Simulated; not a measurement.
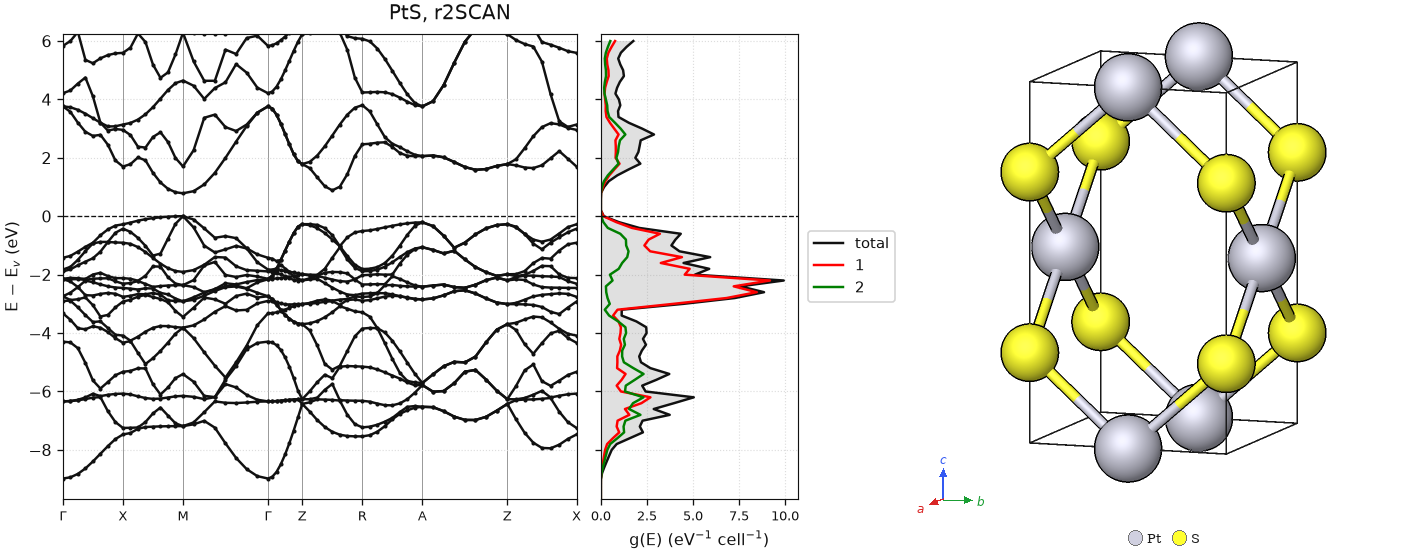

Band structure and density of states, beside the structure. Energies are counted from the top of the valence band. The path runs straight from each named point to the next. The partial curves are projected on Löwdin-orthogonalised atomic shells.

Structure: PtS, space group P4_2/mmc (No. 131), 4 atoms in the cell; a = 3.49 Å, b = 3.49 Å, c = 6.12 Å, α = 90.00°, β = 90.00°, γ = 90.00°.

DFT, r2SCAN, PAW with the program's default frozen-core files, scalar-relativistic, no spin polarisation, 8×8×5 k mesh, 500 eV cutoff, Fermi-Dirac smearing of 0.01 eV.

**Assign each number in the legend. The candidates: Pt, S.**

1 is Pt; 2 is S.

**Is there a gap? Give its size, its kind and where the band edges lie.**

The bands leave a gap. The gap along this path is 0.78 eV and direct: both edges lie at M.

Spin-orbit coupling is left out, which matters for Pt.

Cost: the run behind this (4 atoms in its input) took 81 s on one thread (processor not recorded). Launch command: `dft run input.yaml --threads 1 --pin off --max-ram 3072MiB --backend cpu --events-out ev --progress --plain --runs-dir out`. The program was a development build.
